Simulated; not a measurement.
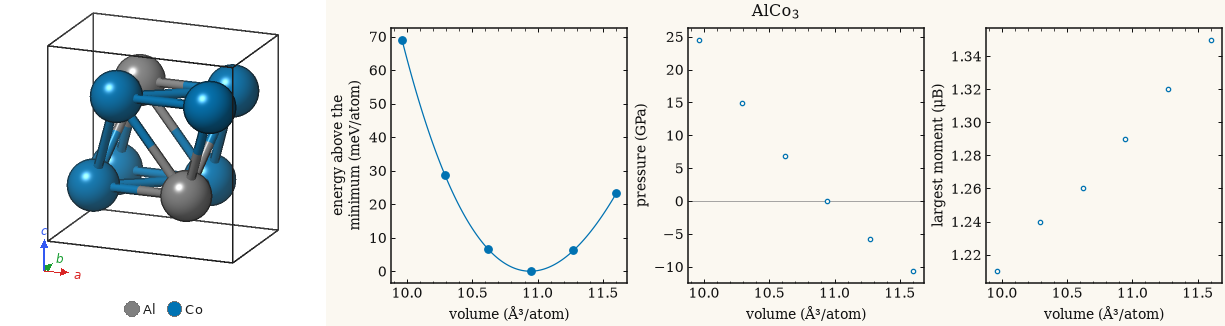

**Figure.** Energy above the minimum, pressure and largest moment against volume for AlCo₃, space group P6_3/mmc (No. 194). The conventional cell is drawn beside the plot.

A third-order Birch–Murnaghan fit gives V0 = 10.94 Å³/atom, B0 = 210 GPa and B′ = 4.7. The energy above the minimum is 69.1 meV/atom at volume 9.961 Å³/atom and 23.2 meV/atom at 11.603 Å³/atom; the lowest computed point is at volume 10.946 Å³/atom (0.0 meV/atom), and no other minimum shows among the points. The pressure falls from 24.56 GPa at volume 9.961 Å³/atom to −10.68 GPa at 11.603 Å³/atom, and changes sign near 10.95 Å³/atom. The largest moment rises from 1.21 μB at volume 9.961 Å³/atom to 1.35 μB at 11.603 Å³/atom. The solid is metallic at every point.

Computed with an electronic-structure code: third-order Birch-Murnaghan fit to density functional energies at scaled volumes of the given relaxed cell, shape and atoms relaxed at each volume (as far as symmetry leaves them free); energies count from the fitted minimum; plane waves with PAW datasets, Γ-centred k mesh. Level: PBEsol, collinear spin. The state reached is ferromagnetic.

wave cutoff 420 eV; k mesh 12×12×10; occupations Gaussian; smearing width 0.1 eV.

Cell as given: a = 5.001 Å, b = 5.001 Å, c = 4.043 Å, α = 90.00°, β = 90.00°, γ = 120.00°; 8 atoms.

Wall-clock times with 8 atoms in the input, where recorded: PBEsol fixed-volume relaxation (5 runs), 2.9 to 4.1 min each; PBEsol cell relaxation, 6.5 min. They ran on 2 threads of Intel Xeon Platinum 8375C (Ice Lake). This isn't a like-for-like benchmark. The hosts were shared with other jobs. The program was a development build.
